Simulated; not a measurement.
**Two runs on CdHg2**

System: CdHg2 (I4/mmm, 3 atoms in the cell).
Method of run A: DFT PBE, scalar-relativistic, plane waves, PAW, no spin polarisation.

The structure derives from a Materials Project entry. Text and figures count atoms from 1; the logs count them from 0 in places.

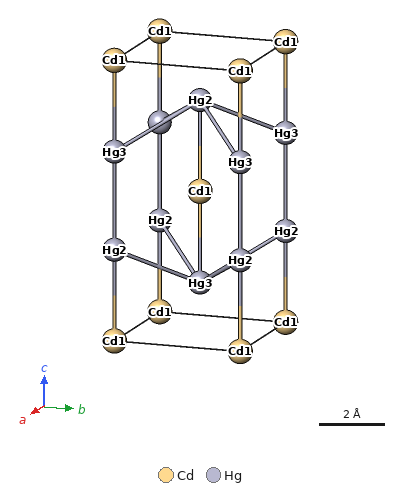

Figure 1. The input geometry (ball-and-stick view of the cell 2 times as large as that of the calculation, set on its symmetry axes, seen slightly off an axis; atoms are numbered from 1 in the order of the input).

### The input, run A
```yaml
crystal:
  lattice:
    - [-2.0616512622, 2.0616512622, 4.4440723051]
    - [2.0616512622, -2.0616512622, 4.4440723051]
    - [2.0616512622, 2.0616512622, -4.4440723051]
  atoms:
    - { symbol: Cd, position: [0.0, 0.0, 0.0] }
    - { symbol: Hg, position: [0.3251019098, 0.3251019098, 0.0] }
    - { symbol: Hg, position: [0.6748980902, 0.6748980902, 0.0] }
basis:
  ecutwfc: 420
kpoints:
  mp_grid: { grid: [14, 14, 14] }
hamiltonian:
  xc: pbe
scf:
  occupations: { method: gaussian, width: 0.1 }
output:
  forces: true
  stress: true
  eigenvalues: true
  populations: true
```

Hardware: 1 thread of an x86-64 CPU, shared host.

### Output, shortened to warnings, some set-up lines, iterations and results (run A)
```
Basis set: ecut = 420 eV, 1451 PW (Γ), exchange–correlation on 72×72×72 points (8 copies of the dense FFT grid, shifted against one another)
Symmetry: 16 space group operations
k-points: 244 of 2744
Initial density: superposition of atomic densities (neutral atoms: chi_scale 0, normalization atom), corrected by the library's trained network
[...]
SCF iter   1: F=—  HF=-35881.271582 eV  |F-HF|=—  |Δ(HF+E_count)|=         —  Δρ=9.50e-4  dr2=8.25e-4  ethr=1.77e-3  ⟨swp⟩=5.9  Hψ=31608  notcnv=0  defer=22
SCF iter   2: F=—  HF=-35881.273010 eV  |F-HF|=—  |Δ(HF+E_count)|=   1.43e-3  Δρ=5.52e-4  dr2=3.02e-4  ethr=1.38e-6  ⟨swp⟩=3.3  Hψ=20284  notcnv=0  defer=25
SCF iter   3: F=—  HF=-35881.273023 eV  |F-HF|=—  |Δ(HF+E_count)|=   1.33e-5  Δρ=1.20e-4  dr2=2.34e-5  ethr=5.03e-7  ⟨swp⟩=2.0  Hψ=11529  notcnv=0  defer=25
SCF iter   4: F=—  HF=-35881.273030 eV  |F-HF|=—  |Δ(HF+E_count)|=   7.18e-6  Δρ=5.03e-5  dr2=2.82e-6  ethr=3.90e-8  ⟨swp⟩=2.0  Hψ=11893  notcnv=0  defer=25
SCF iter   5: F=—  HF=-35881.273030 eV  |F-HF|=—  |Δ(HF+E_count)|=   4.58e-7  Δρ=2.03e-5  dr2=3.58e-7  ethr=4.70e-9  ⟨swp⟩=2.1  Hψ=12103  notcnv=0  defer=25
SCF iter   6: F=-35881.273030 eV  HF=-35881.273030 eV  |F-HF|=3.83e-9  |Δ(HF+E_count)|=   2.31e-9  Δρ=6.98e-6  dr2=6.38e-8  ethr=1.67e-10  ⟨swp⟩=7.3  Hψ=34784  notcnv=0
SCF 1 converged in 6 iterations: F = -35881.273030 eV  dr2 = 6.38e-8
SCF converged after 6 iterations
Free energy (F): -35881.273030 eV
Harris-Foulkes:  -35881.273030 eV  (|F-HF|=3.83e-9)
Internal energy: -35881.269438 eV  (E = F + TS)
E sigma→0 (E₀):  -35881.271234 eV
Entropy (-TS):   -0.003592 eV (-1.197 meV/atom)
Fermi energy:    13.184141 eV
--- Per-component energies (eV) ---
  E_band       = -1264.249606
  E_kinetic    = 1712.419271
  E_local      = -8478.303699  (includes V_loc(G=0)·N_el)
  E_nonlocal   = 176.253707
  E_hartree    = 3747.769966
  E_xc         = -617.897824
  E_vxc        = -746.566747  (∫ρ·V_xc dr)
  E_paw        = -23971.761940  (= ΣΔE_a)
  E_vpaw       = -1423.592661  (= ΣTr[D̂ρ^β])
  E_aug_tail   = 0.001888  (compensation charges beyond the density's cutoff)
  E_ewald      = -8449.750807
  E_smearing   = -0.003592  (= −TS)
  E_closure    = 0.000000  (closes the sum)
  Σ components = -35881.273030   (vs F -35881.273030, Δ=0.00e0)
--- Forces (eV/Å), atoms counted from 1 ---
  atom   1  Cd     0.00000000     0.00000000    -0.00000000
  atom   2  Hg     0.00000000     0.00000000     0.38493998
  atom   3  Hg     0.00000000     0.00000000    -0.38493998
  max |Σ_I F_I| component: 2.22e-16 eV/Å
--- Stress (GPa, compression-positive) ---
       -0.028640       0.000000       0.000000
        0.000000      -0.028640       0.000000
        0.000000       0.000000       0.011348
  P = ⅓ Tr σ = -0.0153 GPa (-0.153 kbar)
--- Löwdin populations: 3 sites ---
  site symbol       q [e]
     0     Cd     19.5091
     1     Hg     19.6913
     2     Hg     19.6913
  spilling = 0.018470 (of n_electrons = 60.000000)
```

The input of run B differs as follows (lines with − go, lines with + come):
```diff
-    - [-2.0616512622, 2.0616512622, 4.4440723051]
-    - [2.0616512622, -2.0616512622, 4.4440723051]
-    - [2.0616512622, 2.0616512622, -4.4440723051]
+    - [-1.9248781883, 2.1045673483, 4.4764163539]
+    - [2.1045673483, -1.9248781883, 4.4764163539]
+    - [1.8696971771, 1.8696971771, -4.3943017539]
-    - { symbol: Cd, position: [0.0, 0.0, 0.0] }
-    - { symbol: Hg, position: [0.3251019098, 0.3251019098, 0.0] }
-    - { symbol: Hg, position: [0.6748980902, 0.6748980902, 0.0] }
+    - { symbol: Cd, position: [0.0005153689, -0.0005153689, 0.0] }
+    - { symbol: Hg, position: [0.3277442836, 0.3282596525, -0.0025702226] }
+    - { symbol: Hg, position: [0.6717403475, 0.6722557164, 0.0025702226] }
-  mp_grid: { grid: [14, 14, 14] }
+  mp_grid: { grid: [10, 10, 14] }
```

What does this change do to the results?

With the same functional and potentials, run B lies 6.1 meV per atom higher (other lines of the input change too). The pressure goes from −0.02 to 2.39 GPa. The largest force goes from 0.385 to 0.227 eV/Å. The volume per atom goes from 25.19 to 23.54 Å³. The number of SCF iterations is the same. The irreducible k-points go from 244 to 392. The plane waves at Γ go from 1451 to 1385.

### Output, shortened to warnings, some set-up lines, iterations and results (run B)
```
Basis set: ecut = 420 eV, 1385 PW (Γ), exchange–correlation on 72×72×72 points (8 copies of the dense FFT grid, shifted against one another)
Symmetry: 2 space group operations
k-points: 392 of 1400 (time reversal used)
Initial density: superposition of atomic densities (neutral atoms: chi_scale 0, normalization atom), corrected by the library's trained network
[...]
SCF iter   1: F=—  HF=-35881.253240 eV  |F-HF|=—  |Δ(HF+E_count)|=         —  Δρ=7.22e-4  dr2=2.86e-4  ethr=1.77e-3  ⟨swp⟩=5.8  Hψ=50702  notcnv=0  defer=47
SCF iter   2: F=—  HF=-35881.254775 eV  |F-HF|=—  |Δ(HF+E_count)|=   1.53e-3  Δρ=4.29e-4  dr2=1.10e-4  ethr=4.76e-7  ⟨swp⟩=2.6  Hψ=29452  notcnv=0  defer=51
SCF iter   3: F=—  HF=-35881.254836 eV  |F-HF|=—  |Δ(HF+E_count)|=   6.07e-5  Δρ=1.03e-4  dr2=9.80e-6  ethr=1.83e-7  ⟨swp⟩=2.0  Hψ=20639  notcnv=0  defer=51
SCF iter   4: F=—  HF=-35881.254843 eV  |F-HF|=—  |Δ(HF+E_count)|=   7.79e-6  Δρ=3.92e-5  dr2=9.83e-7  ethr=1.63e-8  ⟨swp⟩=2.1  Hψ=20659  notcnv=0  defer=51
SCF iter   5: F=-35881.254844 eV  HF=-35881.254844 eV  |F-HF|=1.94e-8  |Δ(HF+E_count)|=   3.18e-7  Δρ=9.49e-6  dr2=6.73e-8  ethr=1.64e-9  ⟨swp⟩=2.0  Hψ=18744  notcnv=0  …
SCF iter   6: F=-35881.254844 eV  HF=-35881.254844 eV  |F-HF|=2.98e-10  |Δ(HF+E_count)|=   2.52e-8  Δρ=3.21e-6  dr2=8.26e-9  ethr=1.12e-10  ⟨swp⟩=5.3  Hψ=59299  notcnv=0
SCF 1 converged in 6 iterations: F = -35881.254844 eV  dr2 = 8.26e-9
SCF converged after 6 iterations
Free energy (F): -35881.254844 eV
Harris-Foulkes:  -35881.254844 eV  (|F-HF|=2.98e-10)
Internal energy: -35881.250706 eV  (E = F + TS)
E sigma→0 (E₀):  -35881.252775 eV
Entropy (-TS):   -0.004138 eV (-1.379 meV/atom)
Fermi energy:    14.408109 eV
--- Per-component energies (eV) ---
  E_band       = -1196.523443
  E_kinetic    = 1713.756817
  E_local      = -8117.835668  (includes V_loc(G=0)·N_el)
  E_nonlocal   = 175.933270
  E_hartree    = 3601.243033
  E_xc         = -618.865576
  E_vxc        = -747.934063  (∫ρ·V_xc dr)
  E_paw        = -23971.434053  (= ΣΔE_a)
  E_vpaw       = -1422.931538  (= ΣTr[D̂ρ^β])
  E_aug_tail   = 0.001871  (compensation charges beyond the density's cutoff)
  E_ewald      = -8664.050400
  E_smearing   = -0.004138  (= −TS)
  E_closure    = 0.000000  (closes the sum)
  Σ components = -35881.254844   (vs F -35881.254844, Δ=0.00e0)
--- Forces (eV/Å), atoms counted from 1 ---
  atom   1  Cd     0.00233478    -0.00233478    -0.00000000
  atom   2  Hg    -0.00860420    -0.00626948     0.22650556
  atom   3  Hg     0.00626948     0.00860420    -0.22650556
  max |Σ_I F_I| component: 6.34e-8 eV/Å
--- Stress (GPa, compression-positive) ---
        2.367242       0.326759      -0.263235
        0.326759       2.367242      -0.263235
       -0.263235      -0.263235       2.441383
  P = ⅓ Tr σ = 2.3920 GPa (23.920 kbar)
--- Löwdin populations: 3 sites ---
  site symbol       q [e]
     0     Cd     19.4981
     1     Hg     19.6786
     2     Hg     19.6786
  spilling = 0.019079 (of n_electrons = 60.000000)
```

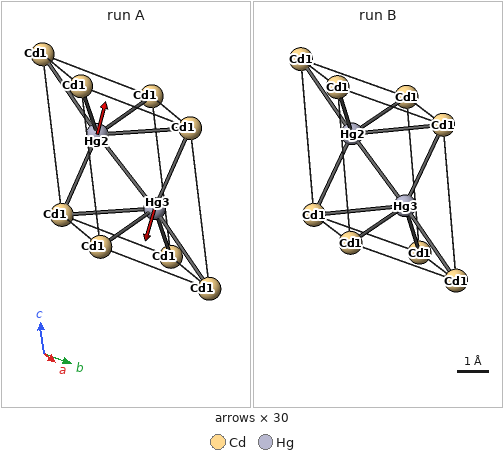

Figure 2. The two input geometries at one scale (ball-and-stick view of the reduced cell, seen slightly off an axis). The red arrows on the first give the shifts of the atoms relative to the cell, with their mean removed, magnified 30 times. The largest moves relative to the cell, 0.038 Å, are those of Hg2 and Hg3. By element the largest moves are Hg 0.038 Å, Cd 0.003 Å. (The mean shift of all atoms is removed.) The drawn cell changes as follows: a = b 4.123 → 3.975 Å (−3.6 %), c 5.315 → 5.128 Å (−3.5 %), α 112.8° → 110.0°, β 112.8° → 110.0°, γ 90.0° → 91.6°; the volume changes by −6.5 %. Among the contacts that change: Cd1–Hg2 3.304 → 3.081 Å, Hg2–Hg3 3.207 → 3.054 Å.

### The two runs side by side

```csv
quantity,run A,run B
outcome,converged,converged
free energy per atom (eV),−11960.4243,−11960.4183
"energy per atom, smearing taken to zero (eV)",−11960.4237,−11960.4176
gap on the mesh (eV),0.00,0.00
pressure (GPa),−0.02,2.39
volume per atom (Å³),25.19,23.54
largest force (eV/Å),0.385,0.227
SCF iterations,6,6
irreducible k-points,244,392
plane waves at Γ,1451,1385
wall time (shared host),14 s,37 s
```

For both runs: Spin–orbit coupling is left out, which matters for Hg.
